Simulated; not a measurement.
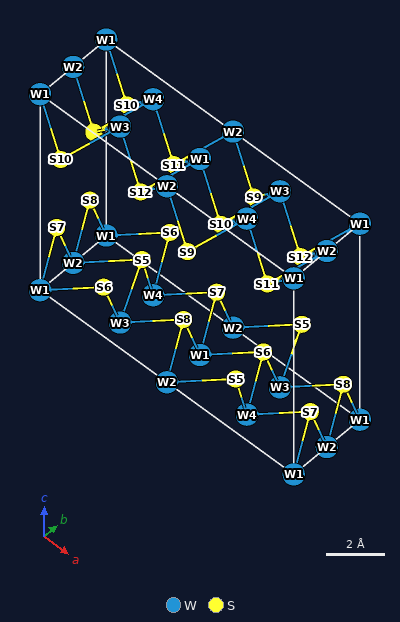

Fig. 1: The structure as given in the input (ball-and-stick view of the cell 2 times as large as that of the calculation, set on its symmetry axes, seen slightly off an axis; atoms are numbered from 1 in the order of the input). An atom can appear more than once, as a periodic image. Near neighbours in the periodic cell (some may lie outside the picture): W has 6 S at 2.39 to 2.59 Å; S has 3 W at 2.39 to 2.59 Å.

# WS2: one change and its effect

System: WS2 (Cm, 12 atoms in the cell).
Method of the first run: DFT r2SCAN, scalar-relativistic, plane waves, PAW, no spin polarisation.

The structure derives from an entry of the Crystallography Open Database. Text and figures count atoms from 1; the logs count them from 0 in places.

## Input file, the first run
```yaml
crystal:
  lattice:
    - [3.1580007686, 5.4698177815, 0.0]
    - [-3.1580007686, 5.4698177815, 0.0]
    - [0.0, 3.6465451877, 6.16333]
  atoms:
    - { symbol: W, position: [0.0, 0.0, 0.0] }
    - { symbol: W, position: [0.0, 0.5, 0.0] }
    - { symbol: W, position: [0.5, 0.0, 0.0] }
    - { symbol: W, position: [0.5, 0.5, 0.0] }
    - { symbol: S, position: [0.2705889759, 0.2287608303, 0.2718893635] }
    - { symbol: S, position: [0.2497, 0.7497, 0.2509] }
    - { symbol: S, position: [0.7497, 0.2497, 0.2509] }
    - { symbol: S, position: [0.7497, 0.7497, 0.2509] }
    - { symbol: S, position: [0.419, 0.419, 0.743] }
    - { symbol: S, position: [0.419, 0.919, 0.743] }
    - { symbol: S, position: [0.919, 0.419, 0.743] }
    - { symbol: S, position: [0.919, 0.919, 0.743] }
basis:
  ecutwfc: 500
kpoints:
  mp_grid: { grid: [6, 6, 6] }
hamiltonian:
  xc: r2scan
scf:
  occupations: { method: gaussian, width: 0.05 }
output:
  forces: true
  stress: true
  eigenvalues: true
```

Command:
```bash
dft run input.yaml --threads 2 --pin off --max-ram 5120MiB --backend cpu --events-out ev --progress --plain --runs-dir out
```

Hardware: 2 threads of Arm Neoverse N1, 24 GiB of memory available, shared host.

## Output, shortened to warnings, some set-up lines, iterations and results (the first run)
```
Basis set: ecut = 500 eV, 5387 PW (Γ), exchange–correlation on 192×192×216 points (64 copies of the dense FFT grid, shifted against one another)
Symmetry: 2 space group operations
k-points: 68 of 216 (time reversal used)
Initial density: superposition of atomic densities (neutral atoms: chi_scale 0, normalization atom), corrected by the library's trained network
[...]
SCF iter   1: F=—  HF=-48845.945059 eV  |F-HF|=—  |Δ(HF+E_count)|=         —  Δρ=7.94e-3  dr2=8.02e-2  dr2_τ=3.26e-1  ethr=1.77e-3  ⟨swp⟩=6.3  Hψ=18237  notcnv=0
SCF iter   2: F=—  HF=-48846.227708 eV  |F-HF|=—  |Δ(HF+E_count)|=   2.83e-1  Δρ=4.77e-3  dr2=3.21e-2  dr2_τ=3.48e-3  ethr=7.71e-5  ⟨swp⟩=2.0  Hψ=7961  notcnv=0  defer=335
SCF iter   3: F=—  HF=-48846.238192 eV  |F-HF|=—  |Δ(HF+E_count)|=   1.05e-2  Δρ=2.57e-3  dr2=6.70e-3  dr2_τ=7.41e-4  ethr=3.09e-5  ⟨swp⟩=2.0  Hψ=5295  notcnv=0  defer=267
SCF iter   4: F=—  HF=-48846.244242 eV  |F-HF|=—  |Δ(HF+E_count)|=   6.05e-3  Δρ=7.20e-4  dr2=8.35e-4  dr2_τ=4.33e-5  ethr=6.45e-6  ⟨swp⟩=2.0  Hψ=5940  notcnv=0  defer=267
SCF iter   5: F=—  HF=-48846.244647 eV  |F-HF|=—  |Δ(HF+E_count)|=   4.05e-4  Δρ=1.63e-4  dr2=1.35e-4  dr2_τ=1.28e-5  ethr=8.03e-7  ⟨swp⟩=2.3  Hψ=6626  notcnv=0  defer=267
SCF iter   6: F=—  HF=-48846.244640 eV  |F-HF|=—  |Δ(HF+E_count)|=   7.17e-6  Δρ=6.81e-5  dr2=1.74e-5  dr2_τ=1.63e-6  ethr=1.30e-7  ⟨swp⟩=2.0  Hψ=5818  notcnv=0  defer=267
SCF iter   7: F=—  HF=-48846.244473 eV  |F-HF|=—  |Δ(HF+E_count)|=   1.67e-4  Δρ=1.93e-5  dr2=1.58e-6  dr2_τ=9.64e-8  ethr=1.67e-8  ⟨swp⟩=2.0  Hψ=5762  notcnv=0  defer=267
SCF iter   8: F=—  HF=-48846.244473 eV  |F-HF|=—  |Δ(HF+E_count)|=   1.44e-7  Δρ=5.96e-6  dr2=1.43e-7  dr2_τ=4.52e-9  ethr=1.52e-9  ⟨swp⟩=2.0  Hψ=6343  notcnv=0  defer=267
SCF iter   9: F=-48846.244473 eV  HF=-48846.244473 eV  |F-HF|=1.84e-8  |Δ(HF+E_count)|=   3.38e-8  Δρ=2.28e-6  dr2=2.49e-8  dr2_τ=2.24e-9  ethr=9.62e-11  ⟨swp⟩=9.9  Hψ=17270  …
SCF 1 converged in 9 iterations: F = -48846.244473 eV  dr2 = 2.49e-8
SCF converged after 9 iterations
Free energy (F): -48846.244473 eV
Harris-Foulkes:  -48846.244473 eV  (|F-HF|=1.84e-8)
Internal energy: -48846.244473 eV  (E = F + TS)
E sigma→0 (E₀):  -48846.244473 eV
Fermi energy:    12.137047 eV
--- Per-component energies (eV) ---
  E_band       = -825.855556
  E_kinetic    = 2667.684954
  E_local      = -6937.555001  (includes V_loc(G=0)·N_el)
  E_nonlocal   = 231.300614
  E_hartree    = 2749.414412
  E_xc         = -1733.986570
  E_vxc        = -1800.641056  (∫ρ·V_xc dr)
  E_paw        = -39248.783388  (= ΣΔE_a)
  E_vpaw       = -574.361496  (= ΣTr[D̂ρ^β])
  E_aug_tail   = -0.000191  (compensation charges beyond the density's cutoff)
  E_vtau       = 88.883821  (kinetic-family band-sum trace: ∫τ·v_τ [+ j·A + Jᵃ·Aᵃ] dr)
  E_ewald      = -6571.089374
  E_core_change = -3.229929  (= ΣΔE_core)
  E_smearing   = -0.000000  (= −TS)
  E_closure    = 0.000000  (closes the sum)
  Σ components = -48846.244473   (vs F -48846.244473, Δ=0.00e0)
--- Forces (eV/Å), atoms counted from 1 ---
  atom   1  W     -0.00798384    -0.00460947    -0.51625914
  atom   2  W      0.83587938     0.48259518     0.21877283
  atom   3  W      0.02320105     0.22712840    -0.17610501
  atom   4  W      0.20829949    -0.09347150    -0.17610501
  atom   5  S     -1.36448010    -0.78778295    -1.56348866
  atom   6  S     -0.01601142    -0.00924420     0.16767857
  atom   7  S      0.10171347     0.22987480     0.14679515
  atom   8  S      0.24993415    -0.02685095     0.14679515
  atom   9  S     -0.02772351    -0.01600618     0.60202978
  atom  10  S      0.02510170     0.01449247     0.38203849
  atom  11  S     -0.05957836     0.07094001     0.38392755
  atom  12  S      0.03164667    -0.08706638     0.38392755
  max |Σ_I F_I| component: 7.24e-6 eV/Å
--- Stress (GPa, compression-positive) ---
        2.108874      -0.077363      -1.144452
       -0.077363       2.198205      -0.660750
       -1.144452      -0.660750      -0.760856
  P = ⅓ Tr σ = 1.1821 GPa (11.821 kbar)
```

The second run used a changed input.

## The two runs side by side

| quantity | the first run | the second run |
| --- | --- | --- |
| outcome | converged | converged |
| free energy per atom (eV) | −4070.5204 | −4070.5387 |
| gap on the mesh (eV) | 1.08 | 1.12 |
| pressure (GPa) | 1.18 | 2.23 |
| largest force (eV/Å) | 2.220 | 0.600 |
| SCF iterations | 9 | 8 |
| irreducible k-points | 68 | 68 |
| plane waves at Γ | 5387 | 5387 |
| wall time (shared host) | 2.2 min | 2.2 min |

Which change of the input explains these differences?

The change (lines with − go, lines with + come):
```diff
-    - { symbol: S, position: [0.2705889759, 0.2287608303, 0.2718893635] }
+    - { symbol: S, position: [0.2538777952, 0.2455121661, 0.2550978727] }
```

With the same functional and potentials, the second run lies 18.4 meV per atom lower. The gap on the mesh goes from 1.08 to 1.12 eV. The pressure goes from 1.18 to 2.23 GPa. The largest force goes from 2.220 to 0.600 eV/Å. The SCF takes 8 iterations against 9.

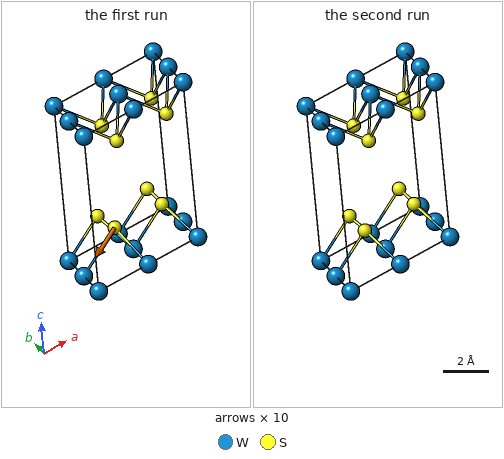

Fig. 2: The two input geometries at one scale (ball-and-stick view of the cell of the calculation, seen slightly off an axis). The orange arrows on the first give the shifts of the atoms relative to the cell, magnified 10 times. The atom that moves furthest is an S atom (0.16 Å). W stays in place. The cell stays as it was. Among the contacts that change: S–W 2.591 → 2.431 Å, S–W 2.424 → 2.396 Å.

## Output, shortened to warnings, some set-up lines, iterations and results (the second run)
```
Basis set: ecut = 500 eV, 5387 PW (Γ), exchange–correlation on 192×192×216 points (64 copies of the dense FFT grid, shifted against one another)
Symmetry: 2 space group operations
k-points: 68 of 216 (time reversal used)
Initial density: superposition of atomic densities (neutral atoms: chi_scale 0, normalization atom), corrected by the library's trained network
[...]
SCF iter   1: F=—  HF=-48846.163807 eV  |F-HF|=—  |Δ(HF+E_count)|=         —  Δρ=8.00e-3  dr2=8.51e-2  dr2_τ=3.36e-1  ethr=1.77e-3  ⟨swp⟩=6.4  Hψ=18203  notcnv=0
SCF iter   2: F=—  HF=-48846.448309 eV  |F-HF|=—  |Δ(HF+E_count)|=   2.85e-1  Δρ=4.73e-3  dr2=3.14e-2  dr2_τ=3.76e-3  ethr=8.18e-5  ⟨swp⟩=2.0  Hψ=7953  notcnv=0  defer=343
SCF iter   3: F=—  HF=-48846.458224 eV  |F-HF|=—  |Δ(HF+E_count)|=   9.91e-3  Δρ=2.63e-3  dr2=7.07e-3  dr2_τ=7.08e-4  ethr=3.02e-5  ⟨swp⟩=2.1  Hψ=5298  notcnv=0  defer=207
SCF iter   4: F=—  HF=-48846.464737 eV  |F-HF|=—  |Δ(HF+E_count)|=   6.51e-3  Δρ=4.12e-4  dr2=3.67e-4  dr2_τ=1.51e-5  ethr=6.80e-6  ⟨swp⟩=2.0  Hψ=6422  notcnv=0  defer=207
SCF iter   5: F=—  HF=-48846.464873 eV  |F-HF|=—  |Δ(HF+E_count)|=   1.35e-4  Δρ=8.90e-5  dr2=3.95e-5  dr2_τ=2.80e-6  ethr=3.53e-7  ⟨swp⟩=2.5  Hψ=6861  notcnv=0  defer=207
SCF iter   6: F=—  HF=-48846.464699 eV  |F-HF|=—  |Δ(HF+E_count)|=   1.74e-4  Δρ=8.93e-5  dr2=4.60e-5  dr2_τ=4.82e-6  ethr=3.80e-8  ⟨swp⟩=2.2  Hψ=6535  notcnv=0  defer=207
SCF iter   7: F=—  HF=-48846.464694 eV  |F-HF|=—  |Δ(HF+E_count)|=   4.96e-6  Δρ=1.26e-5  dr2=4.08e-7  dr2_τ=3.05e-8  ethr=3.80e-8  ⟨swp⟩=2.0  Hψ=5585  notcnv=0  defer=207
SCF iter   8: F=-48846.464694 eV  HF=-48846.464694 eV  |F-HF|=1.50e-8  |Δ(HF+E_count)|=   1.70e-7  Δρ=3.19e-6  dr2=1.76e-8  dr2_τ=2.22e-9  ethr=9.62e-11  ⟨swp⟩=9.6  Hψ=19723  …
SCF 1 converged in 8 iterations: F = -48846.464694 eV  dr2 = 1.76e-8
SCF converged after 8 iterations
Free energy (F): -48846.464694 eV
Harris-Foulkes:  -48846.464694 eV  (|F-HF|=1.50e-8)
Internal energy: -48846.464694 eV  (E = F + TS)
E sigma→0 (E₀):  -48846.464694 eV
Fermi energy:    12.189915 eV
--- Per-component energies (eV) ---
  E_band       = -827.892010
  E_kinetic    = 2670.233883
  E_local      = -7007.710096  (includes V_loc(G=0)·N_el)
  E_nonlocal   = 231.332394
  E_hartree    = 2782.912598
  E_xc         = -1734.936191
  E_vxc        = -1802.006880  (∫ρ·V_xc dr)
  E_paw        = -39248.956346  (= ΣΔE_a)
  E_vpaw       = -574.528466  (= ΣTr[D̂ρ^β])
  E_aug_tail   = -0.000192  (compensation charges beyond the density's cutoff)
  E_vtau       = 88.965214  (kinetic-family band-sum trace: ∫τ·v_τ [+ j·A + Jᵃ·Aᵃ] dr)
  E_ewald      = -6536.110815
  E_core_change = -3.229929  (= ΣΔE_core)
  E_smearing   = -0.000000  (= −TS)
  E_closure    = -0.000000  (closes the sum)
  Σ components = -48846.464694   (vs F -48846.464694, Δ=0.00e0)
--- Forces (eV/Å), atoms counted from 1 ---
  atom   1  W     -0.00554573    -0.00320183    -0.59947392
  atom   2  W      0.23812103     0.13747924    -0.37641348
  atom   3  W      0.00941540     0.04400288    -0.53622734
  atom   4  W      0.04281532    -0.01384747    -0.53622734
  atom   5  S     -0.34300211    -0.19803236    -0.17794286
  atom   6  S     -0.00435053    -0.00251178     0.23775941
  atom   7  S      0.02009249     0.04513859     0.23463489
  atom   8  S      0.04913741    -0.00516869     0.23463489
  atom   9  S     -0.00643030    -0.00371253     0.41631329
  atom  10  S      0.00242621     0.00140077     0.36329766
  atom  11  S     -0.01111588     0.01616163     0.36981529
  atom  12  S      0.00843844    -0.01770744     0.36981529
  max |Σ_I F_I| component: 1.42e-5 eV/Å
--- Stress (GPa, compression-positive) ---
        2.694084      -0.060372      -0.301570
       -0.060372       2.763796      -0.174112
       -0.301570      -0.174112       1.238899
  P = ⅓ Tr σ = 2.2323 GPa (22.323 kbar)
```

For both runs: Spin–orbit coupling is left out, which matters for W.
